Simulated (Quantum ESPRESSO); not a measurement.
**Relaxation of cell and atoms, with input and output: TiNi (part 1 of 2)**

System: TiNi (Pm-3m, 2 atoms in the cell).
Method: Kohn-Sham DFT of a periodic cell, PBEsol, DFT+U, GBRV 1.5 PBEsol, spin-polarised (Quantum ESPRESSO 7.5).

The structure derives from a Materials Project entry.

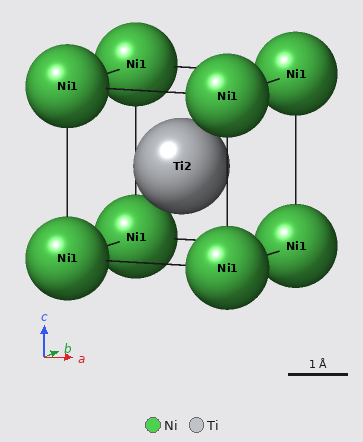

**Figure 1.** The structure as given in the input (spheres-only view of the cell of the calculation, seen slightly off an axis; atoms are numbered from 1 in the order of the input). An atom can appear more than once, as a periodic image.

**Results in brief**

- outcome: converged
- space group (tolerance 0.01 Å): Pm-3m (221)
- electrons treated: 30
- free energy: −6288.2379 eV
- Fermi energy: 16.494 eV
- gap on the k-point mesh: none (metallic)
- net moment of the cell: 0.00 μB
- integrated absolute moment: 0.00 μB
- pressure: −0.48 GPa
- final volume: 26.46 Å³
- largest force (length of the vector) at the end: under 0.001 eV/Å
- final cell: a = 2.980 Å, b = 2.980 Å, c = 2.980 Å, α = 90.00°, β = 90.00°, γ = 90.00°
- hardware: 2 threads of Arm Neoverse V2, 24 GiB of memory available, shared host
- wall time: 55 s (CPU time 1.8 min)
- peak memory: 0.2 GiB

**Remarks**

Notes on the run: negative rho. Points of doubt noted for this run: coarse mesh.

**Input file**
```
&CONTROL
  calculation = 'vc-relax'
  prefix = 'pwscf'
  outdir = './tmp'
  pseudo_dir = './pseudo'
  tprnfor = .true.
  tstress = .true.
  disk_io = 'low'
  nstep = 40
  forc_conv_thr = 0.0004
  etot_conv_thr = 1d-05
/
&SYSTEM
  ibrav = 0
  nat = 2
  ntyp = 2
  ecutwfc = 45
  ecutrho = 360
  nbnd = 25
  occupations = 'smearing'
  smearing = 'fd'
  degauss = 0.00367493
  nspin = 2
  starting_magnetization(1) = 0.0556
  starting_magnetization(2) = 0.0833
/
&ELECTRONS
  conv_thr = 4d-10
  electron_maxstep = 120
  mixing_beta = 0.3
/
&IONS
  ion_dynamics = 'bfgs'
/
&CELL
  cell_dynamics = 'bfgs'
  press = 0
  press_conv_thr = 0.3
/
ATOMIC_SPECIES
Ni    58.6934 ni_pbesol_v1.4.uspp.F.UPF
Ti    47.8670 ti_pbesol_v1.4.uspp.F.UPF
CELL_PARAMETERS angstrom
   2.9880661300    0.0000000000    0.0000000000
   0.0000000000    2.9880661300    0.0000000000
   0.0000000000    0.0000000000    2.9880661300
ATOMIC_POSITIONS crystal
Ni     0.0000000000    0.0000000000    0.0000000000
Ti     0.5000000000    0.5000000000    0.5000000000
K_POINTS automatic
6 6 6 0 0 0
HUBBARD {ortho-atomic}
U Ni-3d 1.0
U Ti-3d 1.0
```

Launched with:
```bash
OMP_NUM_THREADS=1 mpirun -n 2 pw.x -nk 2 -in pw.in > pw.out
```

**What the program printed**
```
This program is part of the open-source Quantum ESPRESSO suite
     for quantum simulation of materials; please cite
         "P. Giannozzi et al., J. Phys.:Condens. Matter 21 395502 (2009);
         "P. Giannozzi et al., J. Phys.:Condens. Matter 29 465901 (2017);
         "P. Giannozzi et al., J. Chem. Phys. 152 154105 (2020);
          URL
     in publications or presentations arising from this work. More details at

     Message from routine setup:
     using ibrav=0 with symmetry is DISCOURAGED, use correct ibrav instead

     K-points division:     npool     =       2
     Subspace diagonalization in iterative solution of the eigenvalue problem:
     a serial algorithm will be used

     G-vector sticks info
     --------------------
     sticks:   dense  smooth     PW     G-vecs:    dense   smooth      PW
     Sum         917     457    145                20719     7249    1357

     Using Slab Decomposition

     bravais-lattice index     =            0
     lattice parameter (alat)  =       5.6466  a.u.
     unit-cell volume          =     180.0393 (a.u.)^3
     number of atoms/cell      =            2
     number of atomic types    =            2
     number of electrons       =        30.00
     number of Kohn-Sham states=           25
     kinetic-energy cutoff     =      45.0000  Ry
     charge density cutoff     =     360.0000  Ry
     scf convergence threshold =      4.0E-10
     mixing beta               =       0.3000
     number of iterations used =            8  plain     mixing
     energy convergence thresh.=      1.0E-05
     force convergence thresh. =      4.0E-04
     press convergence thresh. =      3.0E-01
     Exchange-correlation= SLA  PW   PSX  PSC
                           (   1   4  10   8   0   0   0)
     nstep                     =           40

     Hubbard projectors: ortho-atomic
     Hubbard parameters of DFT+U (Dudarev formulation) in eV:
     U(Ni-3d) =  1.0000
     U(Ti-3d) =  1.0000

     Internal variables: lda_plus_u =T, lda_plus_u_kind = 0

     Internal variables: orbital_resolved =F, hub_pot_fix =F, apply_U = F

     celldm(1)=   5.646627  celldm(2)=   0.000000  celldm(3)=   0.000000
     celldm(4)=   0.000000  celldm(5)=   0.000000  celldm(6)=   0.000000

     crystal axes: (cart. coord. in units of alat)
               a(1) = (   1.000000   0.000000   0.000000 )
               a(2) = (   0.000000   1.000000   0.000000 )
               a(3) = (   0.000000   0.000000   1.000000 )

     reciprocal axes: (cart. coord. in units 2 pi/alat)
               b(1) = (  1.000000  0.000000  0.000000 )
               b(2) = (  0.000000  1.000000  0.000000 )
               b(3) = (  0.000000  0.000000  1.000000 )

     PseudoPot. # 1 for Ni read from file:
     ni_pbesol_v1.4.uspp.F.UPF
     Pseudo is Ultrasoft + core correction, Zval = 18.0
     Generated by new atomic code, or converted to UPF format
     Using radial grid of  865 points,  6 beta functions with:
                l(1) =   0
                l(2) =   0
                l(3) =   1
                l(4) =   1
                l(5) =   2
                l(6) =   2
     Q(r) pseudized with 10 coefficients,  rinner =    0.980   0.980   0.980
                                                       0.980   0.980

     PseudoPot. # 2 for Ti read from file:
     ti_pbesol_v1.4.uspp.F.UPF
     Pseudo is Ultrasoft + core correction, Zval = 12.0
     Generated by new atomic code, or converted to UPF format
     Using radial grid of  851 points,  6 beta functions with:
                l(1) =   0
                l(2) =   0
                l(3) =   1
                l(4) =   1
                l(5) =   2
                l(6) =   2
     Q(r) pseudized with  6 coefficients,  rinner =    1.000   1.000   1.000
                                                       1.000   1.000

     atomic species   valence    mass     pseudopotential
     Ni               18.00    58.69340     Ni( 1.00)
     Ti               12.00    47.86700     Ti( 1.00)

     Starting magnetic structure
     atomic species   magnetization
     Ni              0.056
     Ti              0.083

     48 Sym. Ops., with inversion, found

   Cartesian axes

     site n.     atom                  positions (alat units)
         1        Ni     tau(   1) = (   0.0000000   0.0000000   0.0000000  )
         2        Ti     tau(   2) = (   0.5000000   0.5000000   0.5000000  )

     number of k points=    20  Fermi-Dirac smearing, width (Ry)=  0.0037
                       cart. coord. in units 2pi/alat
        k(    1) = (   0.0000000   0.0000000   0.0000000), wk =   0.0046296
        k(    2) = (   0.0000000   0.0000000   0.1666667), wk =   0.0277778
        k(    3) = (   0.0000000   0.0000000   0.3333333), wk =   0.0277778
        k(    4) = (   0.0000000   0.0000000  -0.5000000), wk =   0.0138889
        k(    5) = (   0.0000000   0.1666667   0.1666667), wk =   0.0555556
        k(    6) = (   0.0000000   0.1666667   0.3333333), wk =   0.1111111
        k(    7) = (   0.0000000   0.1666667  -0.5000000), wk =   0.0555556
        k(    8) = (   0.0000000   0.3333333   0.3333333), wk =   0.0555556
        k(    9) = (   0.0000000   0.3333333  -0.5000000), wk =   0.0555556
        k(   10) = (   0.0000000  -0.5000000  -0.5000000), wk =   0.0138889
        k(   11) = (   0.1666667   0.1666667   0.1666667), wk =   0.0370370
        k(   12) = (   0.1666667   0.1666667   0.3333333), wk =   0.1111111
        k(   13) = (   0.1666667   0.1666667  -0.5000000), wk =   0.0555556
        k(   14) = (   0.1666667   0.3333333   0.3333333), wk =   0.1111111
        k(   15) = (   0.1666667   0.3333333  -0.5000000), wk =   0.1111111
        k(   16) = (   0.1666667  -0.5000000  -0.5000000), wk =   0.0277778
        k(   17) = (   0.3333333   0.3333333   0.3333333), wk =   0.0370370
        k(   18) = (   0.3333333   0.3333333  -0.5000000), wk =   0.0555556
        k(   19) = (   0.3333333  -0.5000000  -0.5000000), wk =   0.0277778
        k(   20) = (  -0.5000000  -0.5000000  -0.5000000), wk =   0.0046296

     Dense  grid:    20719 G-vectors     FFT dimensions: (  36,  36,  36)

     Smooth grid:     7249 G-vectors     FFT dimensions: (  25,  25,  25)

     Check: negative core charge=   -0.000015
     Generating pointlists ...
     new r_m :   0.3572 (alat units)  2.0172 (a.u.) for type    1
     new r_m :   0.3572 (alat units)  2.0172 (a.u.) for type    2

     Initial potential from superposition of free atoms

     starting charge      27.0000, renormalised to      30.0000

     negative rho (up, down):  4.800E-04 4.062E-04

     STARTING HUBBARD OCCUPATIONS:

     =================== HUBBARD OCCUPATIONS ===================
     ------------------------ ATOM    1 ------------------------
     Tr[ns(  1)] (up, down, total) =   5.00000  3.00000  8.00000
     Atomic magnetic moment for atom   1 =   2.00000
     SPIN  1
     eigenvalues:
       1.000  1.000  1.000  1.000  1.000
     eigenvectors (columns):
       1.000  0.000  0.000  0.000  0.000
       0.000  1.000  0.000  0.000  0.000
       0.000  0.000  1.000  0.000  0.000
       0.000  0.000  0.000  1.000  0.000
       0.000  0.000  0.000  0.000  1.000
     occupation matrix ns (before diag.):
       1.000  0.000  0.000  0.000  0.000
       0.000  1.000  0.000  0.000  0.000
       0.000  0.000  1.000  0.000  0.000
       0.000  0.000  0.000  1.000  0.000
       0.000  0.000  0.000  0.000  1.000
     SPIN  2
     eigenvalues:
       0.600  0.600  0.600  0.600  0.600
     eigenvectors (columns):
       1.000  0.000  0.000  0.000  0.000
       0.000  1.000  0.000  0.000  0.000
       0.000  0.000  1.000  0.000  0.000
       0.000  0.000  0.000  1.000  0.000
       0.000  0.000  0.000  0.000  1.000
     occupation matrix ns (before diag.):
       0.600  0.000  0.000  0.000  0.000
       0.000  0.600  0.000  0.000  0.000
       0.000  0.000  0.600  0.000  0.000
       0.000  0.000  0.000  0.600  0.000
       0.000  0.000  0.000  0.000  0.600
     ------------------------ ATOM    2 ------------------------
     Tr[ns(  2)] (up, down, total) =   1.00000  0.00000  1.00000
     Atomic magnetic moment for atom   2 =   1.00000
     SPIN  1
     eigenvalues:
       0.200  0.200  0.200  0.200  0.200
     eigenvectors (columns):
       1.000  0.000  0.000  0.000  0.000
       0.000  1.000  0.000  0.000  0.000
       0.000  0.000  1.000  0.000  0.000
       0.000  0.000  0.000  1.000  0.000
       0.000  0.000  0.000  0.000  1.000
     occupation matrix ns (before diag.):
       0.200  0.000  0.000  0.000  0.000
       0.000  0.200  0.000  0.000  0.000
       0.000  0.000  0.200  0.000  0.000
       0.000  0.000  0.000  0.200  0.000
       0.000  0.000  0.000  0.000  0.200
     SPIN  2
     eigenvalues:
       0.000  0.000  0.000  0.000  0.000
     eigenvectors (columns):
       1.000  0.000  0.000  0.000  0.000
       0.000  1.000  0.000  0.000  0.000
       0.000  0.000  1.000  0.000  0.000
       0.000  0.000  0.000  1.000  0.000
       0.000  0.000  0.000  0.000  1.000
     occupation matrix ns (before diag.):
       0.000  0.000  0.000  0.000  0.000
       0.000  0.000  0.000  0.000  0.000
       0.000  0.000  0.000  0.000  0.000
       0.000  0.000  0.000  0.000  0.000
       0.000  0.000  0.000  0.000  0.000

     Number of occupied Hubbard levels =    9.0000

     Atomic wfc used for Hubbard projectors are orthogonalized

     Starting wfcs are   23 randomized atomic wfcs +    2 random wfcs

     Self-consistent Calculation

     iteration #  1     ecut=    45.00 Ry     beta= 0.30
     Davidson diagonalization with overlap
     ethr =  1.00E-02,  avg # of iterations =  5.2

     =================== HUBBARD OCCUPATIONS ===================
     ------------------------ ATOM    1 ------------------------
     Tr[ns(  1)] (up, down, total) =   0.34820  0.27970  0.62789
     Atomic magnetic moment for atom   1 =   0.06850
     SPIN  1
     eigenvalues:
       0.055  0.055  0.079  0.079  0.079
     eigenvectors (columns):
      -0.078  0.997 -0.000 -0.000 -0.000
       0.000  0.000  0.219 -0.024  0.975
       0.000  0.000  0.634 -0.757 -0.161
      -0.997 -0.078  0.000  0.000  0.000
      -0.000 -0.000 -0.742 -0.653  0.151
     occupation matrix ns (before diag.):
       0.055 -0.000 -0.000 -0.000  0.000
      -0.000  0.079 -0.000  0.000  0.000
      -0.000 -0.000  0.079  0.000  0.000
      -0.000  0.000  0.000  0.055 -0.000
       0.000  0.000  0.000 -0.000  0.079
     SPIN  2
     eigenvalues:
       0.043  0.043  0.064  0.064  0.064
     eigenvectors (columns):
      -0.192 -0.981 -0.000  0.000  0.000
       0.000 -0.000  0.223 -0.950 -0.220
       0.000 -0.000  0.613 -0.040  0.789
      -0.981  0.192  0.000 -0.000 -0.000
      -0.000  0.000 -0.758 -0.311  0.573
     occupation matrix ns (before diag.):
       0.043 -0.000 -0.000 -0.000  0.000
      -0.000  0.064 -0.000  0.000  0.000
      -0.000 -0.000  0.064  0.000  0.000
      -0.000  0.000  0.000  0.043 -0.000
       0.000  0.000  0.000 -0.000  0.064
     ------------------------ ATOM    2 ------------------------
     Tr[ns(  2)] (up, down, total) =   3.99699  3.67426  7.67125
     Atomic magnetic moment for atom   2 =   0.32274
     SPIN  1
     eigenvalues:
       0.755  0.755  0.755  0.866  0.866
     eigenvectors (columns):
      -0.000 -0.000  0.000 -0.046 -0.999
      -0.211  0.209  0.955  0.000  0.000
      -0.647  0.702 -0.297  0.000  0.000
       0.000  0.000 -0.000  0.999 -0.046
       0.733  0.680  0.013 -0.000 -0.000
     occupation matrix ns (before diag.):
       0.866 -0.000 -0.000  0.000  0.000
      -0.000  0.755 -0.000  0.000  0.000
      -0.000 -0.000  0.755  0.000  0.000
       0.000  0.000  0.000  0.866 -0.000
       0.000  0.000  0.000 -0.000  0.755
     SPIN  2
     eigenvalues:
       0.727  0.727  0.727  0.747  0.747
     eigenvectors (columns):
      -0.000 -0.000  0.000 -0.196 -0.981
      -0.221  0.229  0.948  0.000  0.000
      -0.653  0.688 -0.318  0.000  0.000
       0.000  0.000 -0.000  0.981 -0.196
       0.725  0.689  0.003 -0.000 -0.000
     occupation matrix ns (before diag.):
       0.747 -0.000 -0.000  0.000  0.000
      -0.000  0.727 -0.000  0.000  0.000
      -0.000 -0.000  0.727  0.000  0.000
       0.000  0.000  0.000  0.747 -0.000
       0.000  0.000  0.000 -0.000  0.727

     Number of occupied Hubbard levels =    8.2991

     negative rho (up, down):  2.096E-04 2.067E-04

     total energy              =    -443.23873511 Ry
     estimated scf accuracy    <      64.56400617 Ry

     total magnetization       =     0.51 Bohr mag/cell
     absolute magnetization    =     0.51 Bohr mag/cell

     iteration #  2     ecut=    45.00 Ry     beta= 0.30
     Davidson diagonalization with overlap
     ethr =  1.00E-02,  avg # of iterations =  3.1

     negative rho (up, down):  2.732E-04 2.699E-04

     total energy              =    -462.63937246 Ry
     estimated scf accuracy    <      22.34483297 Ry

     total magnetization       =     0.14 Bohr mag/cell
     absolute magnetization    =     0.15 Bohr mag/cell

     iteration #  3     ecut=    45.00 Ry     beta= 0.30
     Davidson diagonalization with overlap
     ethr =  1.00E-02,  avg # of iterations =  2.1

     negative rho (up, down):  3.296E-04 3.276E-04

     total energy              =    -461.97626087 Ry
     estimated scf accuracy    <       6.54253441 Ry

     total magnetization       =     0.21 Bohr mag/cell
     absolute magnetization    =     0.21 Bohr mag/cell

     iteration #  4     ecut=    45.00 Ry     beta= 0.30
     Davidson diagonalization with overlap
     ethr =  1.00E-02,  avg # of iterations =  1.5

     negative rho (up, down):  6.999E-04 9.691E-04

     total energy              =    -462.12586673 Ry
     estimated scf accuracy    <       1.26374783 Ry

     total magnetization       =     0.34 Bohr mag/cell
     absolute magnetization    =     0.34 Bohr mag/cell

     iteration #  5     ecut=    45.00 Ry     beta= 0.30
     Davidson diagonalization with overlap
     ethr =  4.21E-03,  avg # of iterations =  2.4

     negative rho (up, down):  3.870E-04 4.155E-04

     total energy              =    -461.73802859 Ry
     estimated scf accuracy    <       6.74280028 Ry

     total magnetization       =     0.25 Bohr mag/cell
     absolute magnetization    =     0.25 Bohr mag/cell

     iteration #  6     ecut=    45.00 Ry     beta= 0.30
     Davidson diagonalization with overlap
     ethr =  4.21E-03,  avg # of iterations =  2.0

     negative rho (up, down):  3.179E-04 4.072E-04

     total energy              =    -462.16616139 Ry
     estimated scf accuracy    <       0.49942334 Ry

     total magnetization       =     0.61 Bohr mag/cell
     absolute magnetization    =     0.61 Bohr mag/cell

     iteration #  7     ecut=    45.00 Ry     beta= 0.30
     Davidson diagonalization with overlap
     ethr =  1.66E-03,  avg # of iterations =  1.1

     negative rho (up, down):  2.661E-04 4.004E-04

     total energy              =    -462.16490951 Ry
     estimated scf accuracy    <       0.07790017 Ry

     total magnetization       =     0.66 Bohr mag/cell
     absolute magnetization    =     0.66 Bohr mag/cell

     iteration #  8     ecut=    45.00 Ry     beta= 0.30
     Davidson diagonalization with overlap
     ethr =  2.60E-04,  avg # of iterations =  2.2

     negative rho (up, down):  2.595E-04 3.955E-04

     total energy              =    -462.17704708 Ry
     estimated scf accuracy    <       0.01039947 Ry

     total magnetization       =     0.71 Bohr mag/cell
     absolute magnetization    =     0.71 Bohr mag/cell

     iteration #  9     ecut=    45.00 Ry     beta= 0.30
     Davidson diagonalization with overlap
     ethr =  3.47E-05,  avg # of iterations =  1.2

     negative rho (up, down):  2.619E-04 3.953E-04

     total energy              =    -462.17814089 Ry
     estimated scf accuracy    <       0.00054911 Ry

     total magnetization       =     0.72 Bohr mag/cell
     absolute magnetization    =     0.72 Bohr mag/cell

     iteration # 10     ecut=    45.00 Ry     beta= 0.30
     Davidson diagonalization with overlap
     ethr =  1.83E-06,  avg # of iterations =  2.3

     negative rho (up, down):  2.574E-04 3.890E-04

     total energy              =    -462.17273821 Ry
     estimated scf accuracy    <       0.02208621 Ry

     total magnetization       =     0.73 Bohr mag/cell
     absolute magnetization    =     0.73 Bohr mag/cell

[... 60 further cycles ...]
     iteration # 25     ecut=    45.00 Ry     beta= 0.30
     Davidson diagonalization with overlap
     ethr =  3.58E-08,  avg # of iterations =  1.0

     negative rho (up, down):  3.255E-04 3.249E-04

     total energy              =    -462.17692958 Ry
     estimated scf accuracy    <       0.00000542 Ry

     total magnetization       =    -0.06 Bohr mag/cell
     absolute magnetization    =     0.06 Bohr mag/cell

     iteration # 26     ecut=    45.00 Ry     beta= 0.30
     Davidson diagonalization with overlap
     ethr =  1.81E-08,  avg # of iterations =  2.0

     negative rho (up, down):  3.260E-04 3.251E-04

     total energy              =    -462.17695994 Ry
     estimated scf accuracy    <       0.00000025 Ry

     total magnetization       =    -0.01 Bohr mag/cell
     absolute magnetization    =     0.01 Bohr mag/cell

     iteration # 27     ecut=    45.00 Ry     beta= 0.30
     Davidson diagonalization with overlap
     ethr =  8.44E-10,  avg # of iterations =  1.8

     negative rho (up, down):  3.255E-04 3.254E-04

     total energy              =    -462.17695828 Ry
     estimated scf accuracy    <       0.00000014 Ry

     total magnetization       =    -0.01 Bohr mag/cell
     absolute magnetization    =     0.01 Bohr mag/cell

     iteration # 28     ecut=    45.00 Ry     beta= 0.30
     Davidson diagonalization with overlap
     ethr =  4.78E-10,  avg # of iterations =  2.0

     negative rho (up, down):  3.256E-04 3.254E-04

     total energy              =    -462.17696003 Ry
     estimated scf accuracy    <       0.00000005 Ry

     total magnetization       =     0.00 Bohr mag/cell
     absolute magnetization    =     0.00 Bohr mag/cell

     iteration # 29     ecut=    45.00 Ry     beta= 0.30
     Davidson diagonalization with overlap
     ethr =  1.79E-10,  avg # of iterations =  1.0

     negative rho (up, down):  3.256E-04 3.254E-04
```
